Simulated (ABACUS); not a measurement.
## Band-structure run, with input and output: LiBr

The run: band-structure run of LiBr (Fm-3m, 2 atoms in the cell). Method and program: Kohn-Sham DFT of a periodic cell, PBEsol, PseudoDojo NC SR 0.4.1 PBEsol standard, no spin polarisation (ABACUS 3.10.1).

The structure derives from an entry of the Crystallography Open Database. It belongs to a series of runs on one base structure; here: bands on the converged density.

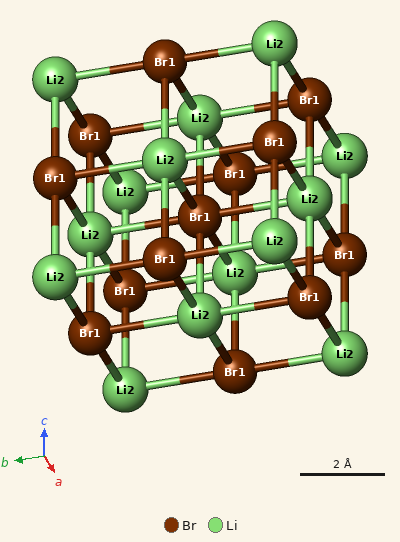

The structure (ball-and-stick view of the cell 4 times as large as that of the calculation, set on its symmetry axes, seen at an oblique angle; atoms are numbered from 1 in the order of the input).

## Input
```
INPUT_PARAMETERS
suffix              LiBr
calculation         nscf
basis_type          pw
pseudo_dir          ./
symmetry            -1
dft_functional      pbesol
ecutwfc             74.0
pseudo_rcut         10
nspin               1
nbands              15
ks_solver           dav
smearing_method     fd
smearing_sigma      0.00367493
scf_thr             1e-08
scf_nmax            100
mixing_type         broyden
mixing_beta         0.7
init_chg            file
pw_diag_thr         1e-07
out_band            1
kpar                4
```

## File STRU
```
ATOMIC_SPECIES
Br 79.9040 Br.upf
Li 6.9400 Li.upf

LATTICE_CONSTANT
1.8897261246

LATTICE_VECTORS
0.0000000000 2.7506500000 2.7506500000
2.7506500000 0.0000000000 2.7506500000
2.7506500000 2.7506500000 0.0000000000

ATOMIC_POSITIONS
Direct

Br
0.0
1
0.5000000000 0.5000000000 0.5000000000 1 1 1

Li
0.0
1
0.0000000000 0.0000000000 0.0000000000 1 1 1
```

## File KPT
```
K_POINTS
12
Line
0.00000000 0.00000000 0.00000000 10 // G
0.50000000 0.00000000 0.50000000 10 // X
0.50000000 0.25000000 0.75000000 10 // W
0.37500000 0.37500000 0.75000000 10 // K
0.00000000 0.00000000 0.00000000 10 // G
0.50000000 0.50000000 0.50000000 10 // L
0.62500000 0.25000000 0.62500000 10 // U
0.50000000 0.25000000 0.75000000 10 // W
0.50000000 0.50000000 0.50000000 10 // L
0.37500000 0.37500000 0.75000000 1 // K
0.62500000 0.25000000 0.62500000 10 // U
0.50000000 0.00000000 0.50000000 1 // X
```

Machine: 4 threads of AMD EPYC (Zen 3), 16 GiB of memory available, shared host.

Launched with:
```bash
OMP_NUM_THREADS=1 mpirun -np 4 abacus > log
```

## Output
```
ABACUS v3.10.1

               Atomic-orbital Based Ab-initio Computation at UStc

 ------------------------------------------------------------------------------------

 READING GENERAL INFORMATION
                           global_out_dir = OUT.LiBr/
                           global_in_card = INPUT
                               pseudo_dir = ./
                              orbital_dir =
                                    DSIZE = 4
                                    GSIZE = 1

 READING UNITCELL INFORMATION
                                    ntype = 2
                  lattice constant (Bohr) = 1.88973
              lattice constant (Angstrom) = 1

 READING ATOM TYPE 1
                               atom label = Br
                      L=0, number of zeta = 1
                      L=1, number of zeta = 1
                      L=2, number of zeta = 1
             number of atom for this type = 1

 READING ATOM TYPE 2
                               atom label = Li
                      L=0, number of zeta = 1
                      L=1, number of zeta = 1
                      L=2, number of zeta = 1
             number of atom for this type = 1

                        TOTAL ATOM NUMBER = 2
DIRECT COORDINATES
    atom                   x                   y                   z     mag                  vx                  vy                  vz
taud_Br1            0.5000000000        0.5000000000        0.5000000000  0.0000        0.0000000000        0.0000000000        0.0000000000
taud_Li1            0.0000000000        0.0000000000        0.0000000000  0.0000        0.0000000000        0.0000000000        0.0000000000

                          Volume (Bohr^3) = 280.888
                             Volume (A^3) = 41.6232

 Lattice vectors: (Cartesian coordinate: in unit of a_0)
                   +0            +2.75065            +2.75065
             +2.75065                  +0            +2.75065
             +2.75065            +2.75065                  +0
 Reciprocal vectors: (Cartesian coordinate: in unit of 2 pi/a_0)
            -0.181775           +0.181775           +0.181775
            +0.181775           -0.181775           +0.181775
            +0.181775           +0.181775           -0.181775
 The esolver type has been set to : ksdft_pw

                PAO radial cut off (Bohr) = 10

 Read in pseudopotential file is Br.upf
                     pseudopotential type = NC
          exchange-correlation functional = PBESOL
                 nonlocal core correction = 1
                        valence electrons = 7
                                     lmax = 2
                           number of zeta = 2
                     number of projectors = 6
                           L of projector = 0
                           L of projector = 0
                           L of projector = 1
                           L of projector = 1
                           L of projector = 2
                           L of projector = 2
                PAO radial cut off (Bohr) = 10

 Read in pseudopotential file is Li.upf
                     pseudopotential type = NC
          exchange-correlation functional = PBESOL
                 nonlocal core correction = 0
                        valence electrons = 3
                                     lmax = 1
                           number of zeta = 2
                     number of projectors = 4
                           L of projector = 0
                           L of projector = 0
                           L of projector = 1
                           L of projector = 1
     initial pseudo atomic orbital number = 6

 SETUP THE ELECTRONS NUMBER
            electron number of element Br = 7
      total electron number of element Br = 7
            electron number of element Li = 3
      total electron number of element Li = 3
            AUTOSET number of electrons:  = 10
                           occupied bands = 5
                                   NBANDS = 15
                                   NLOCAL = 18

%%%%%%%%%%%%%%%%%%%%%%%%%%%%%%%%%%%%%%%%%%%%%%%%%%%%%%%%%%%%%%%%%%%%%%%%%%%%%%%%%%%%%%%%%%%%%%%%%%%%%%%%%%
 Warning: the number of valence electrons in pseudopotential > 1 for Li: [He] 2s1
 Pseudopotentials with additional electrons can yield (more) accurate outcomes, but may be less efficient.
 If you're confident that your chosen pseudopotential is appropriate, you can safely ignore this warning.
%%%%%%%%%%%%%%%%%%%%%%%%%%%%%%%%%%%%%%%%%%%%%%%%%%%%%%%%%%%%%%%%%%%%%%%%%%%%%%%%%%%%%%%%%%%%%%%%%%%%%%%%%%

 SETUP THE PLANE WAVE BASIS
 energy cutoff for charge/potential (unit:Ry) = 296
            fft grid for charge/potential = [ 45, 45, 45 ]
                        fft grid division = [ 1, 1, 1 ]
        big fft grid for charge/potential = [ 45, 45, 45 ]
                                     nbxx = 91125
                                     nrxx = 91125

 SETUP PLANE WAVES FOR CHARGE/POTENTIAL
                    number of plane waves = 24045
                         number of sticks = 1099

 PARALLEL PW FOR CHARGE/POTENTIAL
     PROC   COLUMNS(POT)             PW
        1           1099          24045
 --------------- sum -------------------
        1           1099          24045
                            number of |g| = 272
                                  max |g| = 26.6981
                                  min |g| = 0

----------- Double Check Mixing Parameters Begin ------------
mixing_type: broyden
mixing_beta: 0.7
mixing_gg0: 1
mixing_gg0_min: 0.1
mixing_ndim: 8
----------- Double Check Mixing Parameters End ------------

 SETUP K-POINTS
                                    nspin = 1
                                   nkstot = 102
K-POINTS DIRECT COORDINATES
 KPOINTS    DIRECT_X    DIRECT_Y    DIRECT_Z  WEIGHT
       1  0.00000000  0.00000000  0.00000000  1.0000
       2  0.05000000  0.00000000  0.05000000  1.0000
       3  0.10000000  0.00000000  0.10000000  1.0000
       4  0.15000000  0.00000000  0.15000000  1.0000
       5  0.20000000  0.00000000  0.20000000  1.0000
       6  0.25000000  0.00000000  0.25000000  1.0000
       7  0.30000000  0.00000000  0.30000000  1.0000
       8  0.35000000  0.00000000  0.35000000  1.0000
       9  0.40000000  0.00000000  0.40000000  1.0000
      10  0.45000000  0.00000000  0.45000000  1.0000
      11  0.50000000  0.00000000  0.50000000  1.0000
      12  0.50000000  0.02500000  0.52500000  1.0000
      13  0.50000000  0.05000000  0.55000000  1.0000
      14  0.50000000  0.07500000  0.57500000  1.0000
      15  0.50000000  0.10000000  0.60000000  1.0000
      16  0.50000000  0.12500000  0.62500000  1.0000
      17  0.50000000  0.15000000  0.65000000  1.0000
      18  0.50000000  0.17500000  0.67500000  1.0000
      19  0.50000000  0.20000000  0.70000000  1.0000
      20  0.50000000  0.22500000  0.72500000  1.0000
      21  0.50000000  0.25000000  0.75000000  1.0000
      22  0.48750000  0.26250000  0.75000000  1.0000
      23  0.47500000  0.27500000  0.75000000  1.0000
      24  0.46250000  0.28750000  0.75000000  1.0000
      25  0.45000000  0.30000000  0.75000000  1.0000
      26  0.43750000  0.31250000  0.75000000  1.0000
      27  0.42500000  0.32500000  0.75000000  1.0000
      28  0.41250000  0.33750000  0.75000000  1.0000
      29  0.40000000  0.35000000  0.75000000  1.0000
      30  0.38750000  0.36250000  0.75000000  1.0000
[... 72 further k points ...]

           k-point number in this process = 26
       minimum distributed K point number = 25

[... K-POINTS CARTESIAN COORDINATES: 26 rows ...]

[... K-POINTS DIRECT COORDINATES: 26 rows ...]

 SETUP PLANE WAVES FOR WAVE FUNCTIONS
     energy cutoff for wavefunc (unit:Ry) = 74
              fft grid for wave functions = [ 45, 45, 45 ]
                    number of plane waves = 3767
                         number of sticks = 313

 PARALLEL PW FOR WAVE FUNCTIONS
     PROC   COLUMNS(POT)             PW
        1            313           3767
 --------------- sum -------------------
        1            313           3767

 SETUP NONLOCAL PSEUDOPOTENTIALS IN PLANE WAVE BASIS
 Br non-local projectors:
 projector 1 L=0
 projector 2 L=0
 projector 3 L=1
 projector 4 L=1
 projector 5 L=2
 projector 6 L=2
 Li non-local projectors:
 projector 1 L=0
 projector 2 L=0
 projector 3 L=1
 projector 4 L=1
      TOTAL NUMBER OF NONLOCAL PROJECTORS = 26

 Init Non-Local PseudoPotential table :
 Init Non-Local-Pseudopotential done.

                                     npwx = 3050

 Make real space PAO into reciprocal space.
       max mesh points in Pseudopotential = 1001
     dq(describe PAO in reciprocal space) = 0.01
                                    max q = 1037

 number of pseudo atomic orbitals for Br is 2
WARNING: norm of atomic wavefunction # 2 of atomic type Br is 0.999998, renormalized

 number of pseudo atomic orbitals for Li is 2
WARNING: norm of atomic wavefunction # 2 of atomic type Li is 0.99762, renormalized

 -------------------------------------------
 NONSELF-CONSISTENT
 -------------------------------------------
                                 init_chg = file
 try to read charge from file
 Read in the charge density: OUT.LiBr//LiBr-CHARGE-DENSITY.restart

 PW ALGORITHM --------------- ION=   1  ELEC=   1--------------------------------
 k(1/102) Iter steps (avg)=11 threshold=1e-07
 k(2/102) Iter steps (avg)=11 threshold=1e-07
 k(3/102) Iter steps (avg)=11 threshold=1e-07
 k(4/102) Iter steps (avg)=11 threshold=1e-07
 k(5/102) Iter steps (avg)=13 threshold=1e-07
 k(6/102) Iter steps (avg)=15 threshold=1e-07
 k(7/102) Iter steps (avg)=17 threshold=1e-07
 k(8/102) Iter steps (avg)=15 threshold=1e-07
 k(9/102) Iter steps (avg)=19 threshold=1e-07
 k(10/102) Iter steps (avg)=16 threshold=1e-07
 k(11/102) Iter steps (avg)=16 threshold=1e-07
 k(12/102) Iter steps (avg)=17 threshold=1e-07
 k(13/102) Iter steps (avg)=18 threshold=1e-07
 k(14/102) Iter steps (avg)=17 threshold=1e-07
 k(15/102) Iter steps (avg)=16 threshold=1e-07
 k(16/102) Iter steps (avg)=14 threshold=1e-07
 k(17/102) Iter steps (avg)=15 threshold=1e-07
 k(18/102) Iter steps (avg)=17 threshold=1e-07
 k(19/102) Iter steps (avg)=20 threshold=1e-07
 k(20/102) Iter steps (avg)=26 threshold=1e-07
 k(21/102) Iter steps (avg)=22 threshold=1e-07
 k(22/102) Iter steps (avg)=25 threshold=1e-07
 k(23/102) Iter steps (avg)=24 threshold=1e-07
 k(24/102) Iter steps (avg)=24 threshold=1e-07
 k(25/102) Iter steps (avg)=20 threshold=1e-07
 k(26/102) Iter steps (avg)=22 threshold=1e-07
[... levels at 26 k points of this process ...]

 Density error is 0.00000000000
                          Error Threshold = 1.00000000000e-07
----------------------------------------------------------
     Energy           Rydberg                 eV
----------------------------------------------------------
 E_KohnSham     -45.9922799149       -625.7570708531
 E_KS(sigma->0) -45.9922799149       -625.7570708531
 E_Harris       -45.9922799149       -625.7570708531
 E_band         -7.5218194033        -102.3396032112
 E_one_elec     -8.8939958416        -121.0090214336
 E_Hartree      6.4981644841         88.4120635243
 E_xc           -13.6145063981       -185.2348624712
 E_Ewald        -29.9819421593       -407.9252504725
 E_entropy(-TS) -0.0000000000        -0.0000000000
 E_descf        0.0000000000         0.0000000000
 E_exx          0.0000000000         0.0000000000
 E_Fermi        0.2321929086         3.1591465921
----------------------------------------------------------

 charge density convergence is achieved
 final etot is -625.75707085 eV
 EFERMI = 3.1591465921 eV

 STATE ENERGY(eV) AND OCCUPATIONS    NSPIN == 1
 1/26 kpoint (Cartesian) = 0.0000 0.0000 0.0000 (2975 pws)
       1       -41.7576      0.0196078
       2       -11.5267      0.0196078
       3        1.93339      0.0196078
       4        1.93339      0.0196078
       5        1.93339      0.0196078
       6        6.69828    3.56338e-33
       7        12.3407    3.48392e-82
       8        12.3407    3.48392e-82
       9        12.3407    3.48390e-82
      10        14.1208        0.00000
      11        14.1208        0.00000
      12        14.1208        0.00000
      13        15.1188        0.00000
      14        15.1188        0.00000
      15        15.6282        0.00000

 2/26 kpoint (Cartesian) = 0.0000 0.018178 0.0000 (3023 pws)
       1       -41.7576      0.0196078
       2       -11.5127      0.0196078
       3        1.83305      0.0196078
       4        1.89982      0.0196078
       5        1.89982      0.0196078
       6        6.84175    2.02163e-34
       7        12.1191    2.93181e-80
       8        12.3413    3.44721e-82
       9        12.3413    3.44720e-82
      10        13.2610        0.00000
      11        14.2826        0.00000
      12        14.2826        0.00000
      13        15.1598        0.00000
      14        15.9462        0.00000
      15        16.0991        0.00000

 3/26 kpoint (Cartesian) = 0.0000 0.036355 0.0000 (3003 pws)
       1       -41.7575      0.0196078
       2       -11.4714      0.0196078
       3        1.56183      0.0196078
       4        1.80437      0.0196078
       5        1.80437      0.0196078
       6        7.24054    6.94811e-38
       7        11.6199    6.36107e-76
       8        12.1805    8.58851e-81
       9        12.3689    1.98549e-82
      10        12.3689    1.98549e-82
      11        14.7346        0.00000
      12        14.7346        0.00000
      13        15.2823        0.00000
      14        16.7344        0.00000
      15        17.5320        0.00000

 4/26 kpoint (Cartesian) = 0.0000 0.054533 0.0000 (2990 pws)
       1       -41.7573      0.0196078
       2       -11.4055      0.0196078
       3        1.18154      0.0196078
       4        1.66114      0.0196078
       5        1.66114      0.0196078
       6        7.82386    5.95929e-43
       7        11.0515    5.49814e-71
       8        11.2378    1.32391e-72
       9        12.4628    3.03574e-83
      10        12.4628    3.03574e-83
      11        15.4164        0.00000
      12        15.4164        0.00000
      13        15.4837        0.00000
      14        17.7840        0.00000
      15        19.0275        0.00000

 5/26 kpoint (Cartesian) = 0.0000 0.072710 0.0000 (3018 pws)
       1       -41.7571      0.0196078
       2       -11.3194      0.0196078
       3       0.748981      0.0196078
       4        1.48919      0.0196078
       5        1.48919      0.0196078
       6        8.49555    8.73026e-49
       7        10.5005    3.36088e-66
       8        10.5080    2.89033e-66
       9        12.6400    8.76538e-85
      10        12.6400    8.76537e-85
      11        15.7593        0.00000
      12        16.2766        0.00000
      13        16.2766        0.00000
      14        19.0001        0.00000
      15        20.4569        0.00000

 6/26 kpoint (Cartesian) = 0.0000 0.090888 0.0000 (3042 pws)
       1       -41.7569      0.0196078
       2       -11.2198      0.0196078
       3       0.307206      0.0196078
       4        1.30844      0.0196078
       5        1.30844      0.0196078
       6        8.97714    5.72799e-53
       7        10.0262    4.42403e-62
       8        10.2083    1.15964e-63
       9        12.8978    5.05214e-87
      10        12.8978    5.05214e-87
      11        16.1007        0.00000
      12        17.2664        0.00000
      13        17.2664        0.00000
      14        20.3446        0.00000
      15        21.5752        0.00000

[... levels at 20 further k points ...]

 --------------------------------------------
 !FINAL_ETOT_IS -625.7570708531105 eV
 --------------------------------------------

 Output bands in file: OUT.LiBr/BANDS_1.dat
```

## Standard output
```
,Total thread number: 4,Local thread limit: 256
                              ABACUS v3.10.1

               Atomic-orbital Based Ab-initio Computation at UStc

%%%%%%%%%%%%%%%%%%%%%%%%%%%%%%%%%%%%%%%%%%%%%%%%%%%%%%%%%%%%%%%%%%%%%%%%%%%%%%%%%%%%%%%%%%%%%%%%%%%%%%%%%
 Warning: the number of valence electrons in pseudopotential > 1 for Li: [He] 2s1
 Pseudopotentials with additional electrons can yield (more) accurate outcomes, but may be less efficient.
 If you're confident that your chosen pseudopotential is appropriate, you can safely ignore this warning.
%%%%%%%%%%%%%%%%%%%%%%%%%%%%%%%%%%%%%%%%%%%%%%%%%%%%%%%%%%%%%%%%%%%%%%%%%%%%%%%%%%%%%%%%%%%%%%%%%%%%%%%%%

 UNIFORM GRID DIM        : 45 * 45 * 45
 UNIFORM GRID DIM(BIG)   : 45 * 45 * 45
 ---------------------------------------------------------
 ---------------------------------------------------------
 SPIN    KPOINTS         PROCESSORS  THREADS
 1       102             4           4
 ---------------------------------------------------------
 Use plane wave basis
 ---------------------------------------------------------
 ELEMENT NATOM       XC
 Br      1
 Li      1
 ---------------------------------------------------------
 Initial plane wave basis and FFT box
 ---------------------------------------------------------
 -------------------------------------------
 NONSELF-CONSISTENT :
 -------------------------------------------
 START CHARGE      : file
 ITER       ETOT/eV          EDIFF/eV         DRHO     TIME/s
 DA1     -6.25757071e+02   0.00000000e+00   0.0000e+00   6.42
```

## Summary

```csv
quantity,value
outcome,converged
space group (tolerance 0.01 Å),Fm-3m (225)
electrons treated,10
Fermi energy of the self-consistent step,4.866 eV
gap on the band path,4.76 eV
wall time,8 s (CPU time 28 s)
peak memory,0.36 GiB
```
